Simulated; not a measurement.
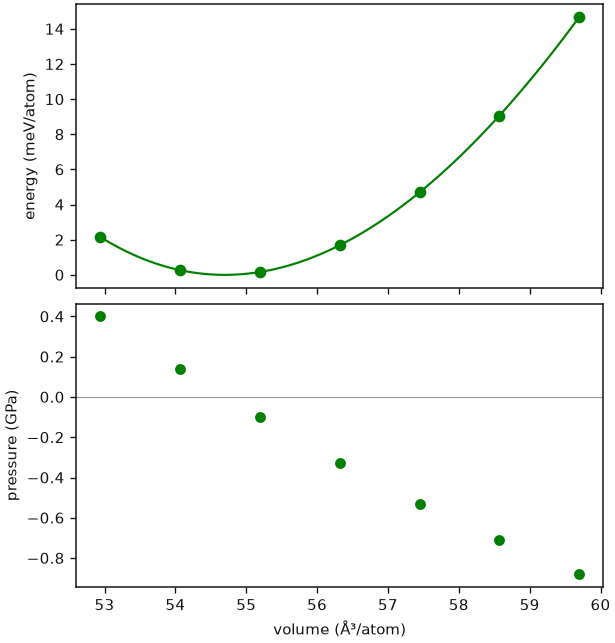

The picture above shows the energy and pressure against volume for Sr, space group Fm-3m (No. 225).

Cell as given: a = 4.303 Å, b = 4.303 Å, c = 4.303 Å, α = 60.00°, β = 60.00°, γ = 60.00°; 1 atom.

Method: plane-wave DFT, no spin polarisation; energies at scaled volumes of the given cell, shape and fractions fixed, counted from the fit's minimum, third-order Birch-Murnaghan fit. Level: PBE.

k mesh 8×8×8; occupations Fermi–Dirac; smearing width 0.05 eV; potentials built-in PAW; wave cutoff 420 eV; density cutoff 1680 eV.

Give the values behind the plot as a table.

```
volume (Å³/atom)  energy (meV/atom)  pressure (GPa)
           52.94               2.16            0.40
           54.07               0.27            0.14
           55.19               0.16           -0.10
           56.32               1.69           -0.33
           57.45               4.70           -0.53
           58.57               9.07           -0.71
           59.70              14.67           -0.88
```

Run time: the PBE equation of state behind this took 3.8 s of wall time on 2 threads of Intel Xeon Platinum 8488C (Sapphire Rapids). The host was shared with other jobs. The program was a development build.
